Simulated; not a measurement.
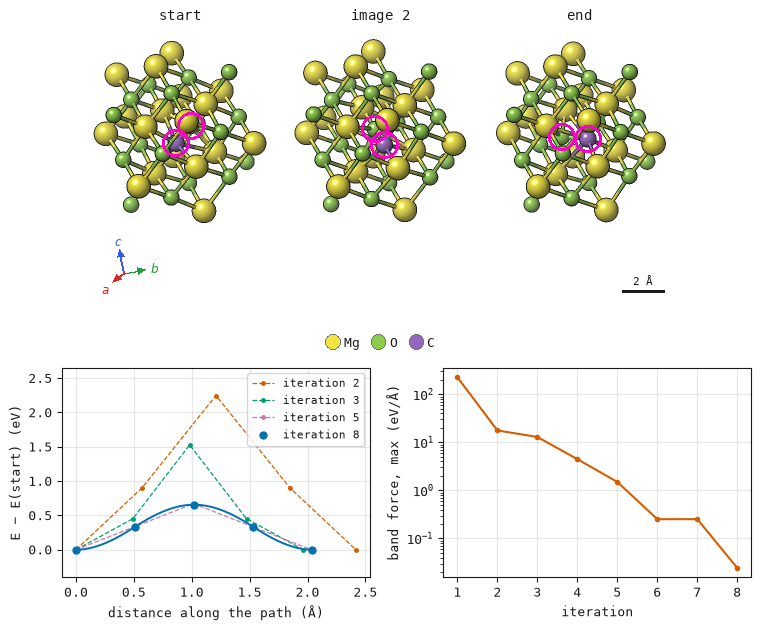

A search for the minimum-energy path of a defect cell of composition Mg8CO8 (17 atoms in the cell) by the nudged elastic band. Images are numbered from 0 (start) to 4 (end). The plot follows the band through its iterations. Style: ball-and-stick. Shown: the atoms within 4.3 Å of the middle of the path, slightly off an axis. The atoms that move most are ringed. Bonds to atoms that aren't drawn are left out.

Level of theory: DFT PBEsol, scalar-relativistic, plane waves, PAW. Run with plane-wave cutoff 420 eV; k-point mesh 2 × 2 × 2; Gaussian smearing 0.02 eV; 3 movable images; climbing image.

Did the band converge, and can the barrier be trusted?

Answer. The run is converged, with reservations. The band converged in 8 iterations. The largest component of the band force went from 230 to 0.024 eV/Å. The climbing image converged on the top of the path. Its curvatures weren't checked. The first iteration put the highest image at 33.36 eV. The barrier is about 0.66 eV in both directions, with image 2 at the top; the ends have the same energy.

Limits of the set-up: the k-point mesh may be coarse for a cell with partly filled bands; the periodic images lie only 6.0 Å apart, so the values are limited by the cell's size.

The run took 40 s on 4 threads of Intel(R) Xeon(R) Platinum 8375C CPU @ 2.90GHz (Ice Lake) (shared host), peak memory 0.81 GiB.
